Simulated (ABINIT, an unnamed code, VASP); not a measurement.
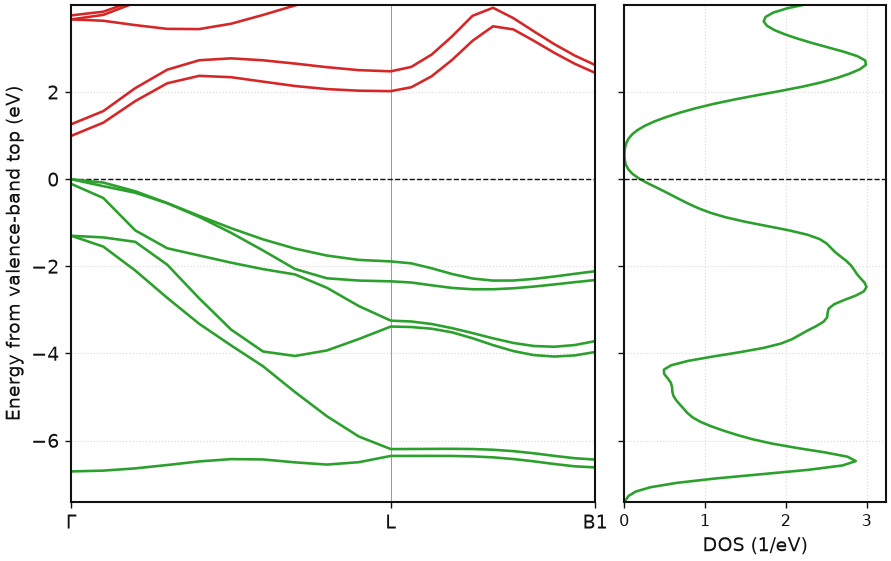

Band structure and density of states. Energies are counted from the top of the valence band. The DOS curve is built from the levels of the k mesh with Gaussians 0.55 eV wide, which also blur the band edges; ripples of that width can come from the mesh.

Q: Which system does the plot belong to?
A. MoP, space group P-6m2 (No. 187), 2 atoms in the cell (a = 3.223 Å, c = 3.191 Å (hexagonal axes)); PBE
B. wurtzite ZnO, space group P6_3mc (No. 186), 4 atoms in the cell (a = 3.286 Å, c = 5.302 Å (hexagonal axes)); PBE
C. Ga2AsP, space group R3m (No. 160), 4 atoms in the primitive cell (a = 3.930 Å, c = 19.252 Å (hexagonal axes)); PBE

A: C. The material is gapped. The gap along this path is 1.00 eV and direct: both edges lie at Γ. Two bands meet at the valence-band top at Γ: it is doubly degenerate (spin aside). The next level lies only 0.11 eV lower. The top valence band spans 2.3 eV and the lowest conduction band 2.5 eV.

Level of theory: PBE, all-electron LAPW, no spin polarisation, no spin-orbit coupling, 8×8×8 k mesh; code unnamed.

Spin-orbit coupling is left out, which matters for As. LDA, GGA and most meta-GGA functionals understate gaps. The cell comes from a database of computed structures, and whether it is the stable form of this composition wasn't checked. In reduced coordinates of the cell that was run, L is (0.5, 0, 0) and B1 is (0.5, 0.188, −0.188).

Run time:

- unnamed code: 71 s of wall time on 2 threads of an Intel Xeon Platinum 8259CL (Skylake/Cascade Lake), started by `dft run input.yaml --threads 2 --pin off --max-ram 6144MiB --backend cpu --events-out ev --progress --plain --runs-dir out`.

The time is that of one run on a shared host, so it is rough. A time includes anything else that the run computed. The unnamed code was a development build.
